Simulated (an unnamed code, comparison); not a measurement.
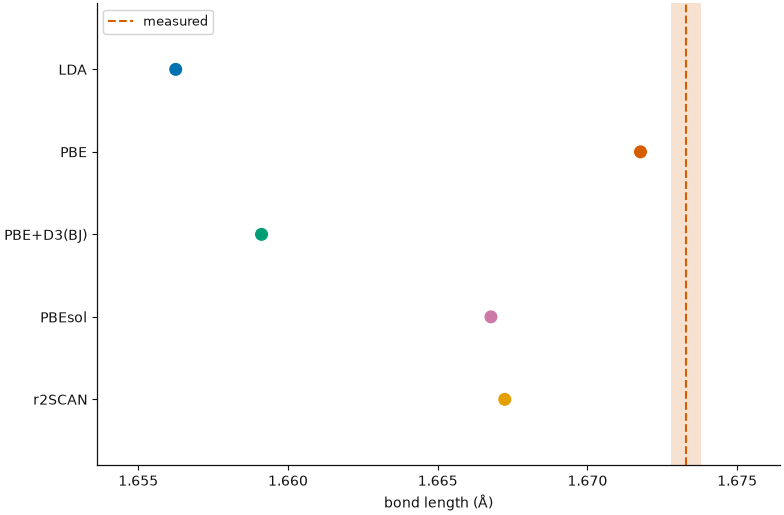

The figure shows the distance B1(h)–B1(h) (1 around B1(h); 1.67 Å in the start structure) by several levels of theory beside the measured value for B (alpha-rhombohedral), space group R-3m (No. 166). The band shows the stated uncertainty of the measurement.

Method: density functional and related methods for the ideal system with static nuclei, beside a published experiment (unnamed code).

The measurement: synchrotron single-crystal X-ray diffraction; single crystal, earlier study.

Settings: LDA: 420 eV, k mesh 9×9×9, own relaxed cell; PBE: 420 eV, k mesh 9×9×9, own relaxed cell; PBE+D3(BJ): 420 eV, k mesh 9×9×9, own relaxed cell; PBEsol: 420 eV, k mesh 6×6×6, own relaxed cell; r2SCAN: 500 eV, k mesh 9×9×9, own relaxed cell.

What is the measured value?

The measured value is 1.6733 ± 0.0005 Å.

Which level comes nearest, and how far is each from the measurement?

Nearest: PBE. From nearest to farthest: PBE 1.672 (−0.1 %); r2SCAN 1.667 (−0.4 %); PBEsol 1.667 (−0.4 %); PBE+D3(BJ) 1.659 (−0.8 %); LDA 1.656 (−1.0 %) (values in Å).

Keep in mind: measured value quoted from an earlier experiment; about the measurement: literature value quoted for comparison; measurement temperature not given here; about the measurement and the calculation: same polar B1–B1 bond from an earlier single-crystal study; temperature not given; runs made as convergence tests (coarser mesh, lower cutoff, thinner slab) are left out here.

Notes kept with the whole set of runs made for this paper; some concern runs or levels that aren't shown here:
- The levels marked 'coarse k mesh' or 'cutoff lowered' are unconverged on purpose, to show what the saving costs.

The computed values:

```tsv
source	bond length (Å)
LDA	1.656
PBE	1.672
PBE+D3(BJ)	1.659
PBEsol	1.667
r2SCAN	1.667
measured	1.673
```

Wall-clock times with 12 atoms in the input, where recorded: PBEsol single point, 2 s on 4 threads; PBE single point (2 runs), 0.85 to 9.8 s each on 1 to 2 threads; PBEsol cell relaxation (2 runs), 3 to 11 s each on 4 threads; PBE cell relaxation (3 runs), 7.6 to 15 s each on 1 to 2 threads; PBE+D3(BJ) cell relaxation, 13 s on 2 threads; LDA cell relaxation, 13 s on 2 threads; r2SCAN cell relaxation, 20 s on 2 threads. They ran on various AMD EPYC and Arm Neoverse processors. Each time covers all that its run computed. The hosts were shared, and the unnamed code was a development build.
